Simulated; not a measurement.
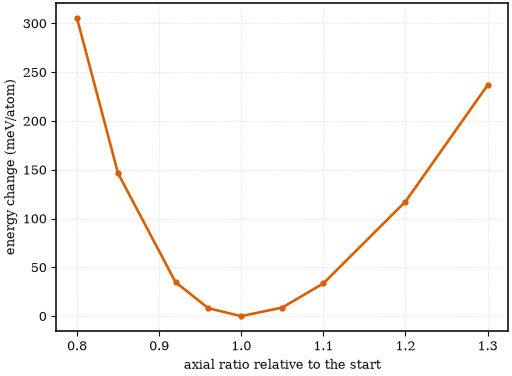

The picture above shows the energy change against relative axial ratio for MgO, space group P6_3/mmc (No. 194).

Structure:
```
CELL_PARAMETERS angstrom
3.48638 0.00000 0.00000
-1.74319 3.01929 0.00000
0.00000 0.00000 4.17804
ATOMIC_POSITIONS crystal
Mg 0.66667 0.33333 0.75000
Mg 0.33333 0.66667 0.25000
O 0.66667 0.33333 0.25000
O 0.33333 0.66667 0.75000
```

How it was computed, with an electronic-structure code: deformation of a crystal at fixed volume, lengths along the axis scaled against those across it, fractional coordinates fixed, by plane-wave density functional theory with PAW datasets, free energies less that of the undisturbed cell, pressure positive in compression; scalar-relativistic. Level: PBEsol, no spin polarisation.

- wave cutoff: 350 eV
- k mesh: 12×12×6
- occupations: Gaussian
- smearing width: 0.05 eV
- k shift: (0, 0, 0) (mesh steps)
- start: as given
- path: axial
- axis direction: (0, 0, 1) (Cartesian unit vector)

From this curve and the settings, what does the calculation give for the pressure and gap on the k mesh at the same points?

The pressure goes from 19.4 GPa at relative axial ratio 0.80 to 15.8 GPa at 1.30, not monotonically, with a low of 1.3 GPa at 1.00. The gap on the k mesh stays open and runs from 3.218 eV at relative axial ratio 0.80 to 3.201 eV at 1.30, with its largest value, 3.411 eV, at 0.92, with its least value, 3.180 eV, at 1.20.

```
axial ratio relative to the start  pressure (GPa)  gap on the k mesh (eV)
                             0.80            19.4                   3.218
                             0.85            10.8                   3.388
                             0.92             3.9                   3.411
                             0.96             2.1                   3.365
                             1.00             1.3                   3.312
                             1.05             1.5                   3.266
                             1.10             2.9                   3.225
                             1.20             8.1                   3.180
                             1.30            15.8                   3.201
```

Keep in mind: cutoff under the advised one; reference crystal is not relaxed; the atomic fractions, and in a volume scan the shape, are frozen while scaling, which makes layered, chain and framework solids too stiff.

Run times: 9 of the runs behind this (PBEsol single point; inputs of 4 atoms) took 2.4 to 2.5 s of wall time each (median 2.4 s), on one thread of Intel Xeon Platinum 8259CL (Skylake/Cascade Lake). Launch command: `dft run input.yaml --threads 1 --pin off --max-ram 2560MiB --backend cpu --events-out ev --progress --plain --runs-dir out`. The hosts were shared, and the program was a development build.
